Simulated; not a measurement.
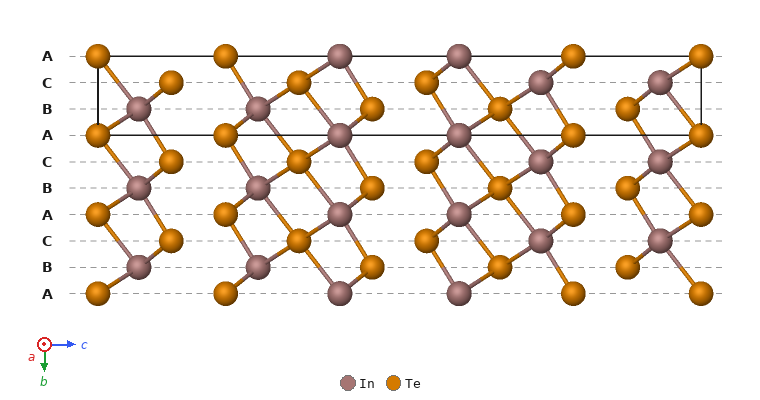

Projection along an edge of the hexagonal mesh, stacking direction c to the right. The dashed lines mark the three columns A (0, 0), B (1/3, 2/3) and C (2/3, 1/3). The sequence starts with the first layer at or above the cell's origin.

In2Te3. Coordinates: the end point of a relaxation at fixed volume with DFT PBE, scalar-relativistic, plane waves, PAW.

**List the layers of one repeat.**

Te(A) – In(B) – Te(C) – Te(A) – In(B) – Te(C) – In(A) – Te(B) – Te(C) – In(A) – Te(B) – In(C) – Te(A) – Te(B) – In(C) (15 layers in 28.29 Å).

**How are the Te layers alone stacked?**

Te layers alone: ACACBCBAB, a mixed type, (chh) in Jagodzinski's notation.

**Which positions between or in the Te layers do the other atoms fill?**

In: six octahedral sites in each hexagonal cell. Three of the nine gaps between Te layers are empty, 2.55 Å wide.

Cost: the PBE fixed-volume relaxation behind this (5 atoms in its input) took 61 s (wall time) on one thread of AMD EPYC 9R45 (Zen 5). The host was shared, so the time is rough. The program was a development build.
